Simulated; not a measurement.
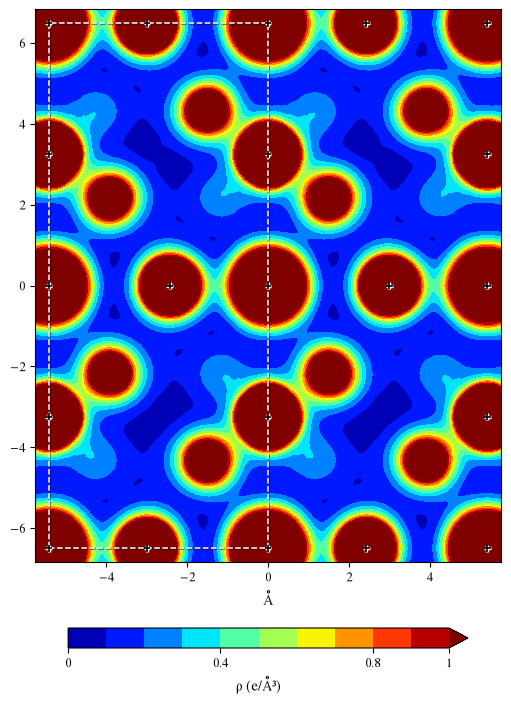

The valence pseudo-density on a plane through atoms (crosses mark nuclei in the plane).

Level of theory: Kohn-Sham DFT of a periodic cell, PBE, built-in PAW.

Candidates:
A. LaCoO3, a = 5.42 Å, b = 5.42 Å, c = 12.99 Å, α = 90.00°, β = 90.00°, γ = 120.00°. Space group R-3c; computed pressure about 4 GPa in this cell; the program warned that a starting moment wasn't kept; spin-polarised.
B. W, a = 3.16 Å, b = 3.16 Å, c = 3.16 Å, α = 90.00°, β = 90.00°, γ = 90.00°. Space group Im-3m; computed pressure about 6 GPa in this cell.

Which candidate gave the map?

Candidate A: LaCoO3 on the (010) plane of the conventional cell, which holds La, Co and O. La–O (2.43 Å): ρ at the midpoint is about 0.45 e/Å³.

Wall times: PBE band structure, 1.3 s on 2 threads; PBE single point (10 atoms), 8.4 min on 4 threads. They ran on Intel Xeon at 2.7 GHz. Each time covers all that its run computed. The hosts were shared, and the program was a development build.
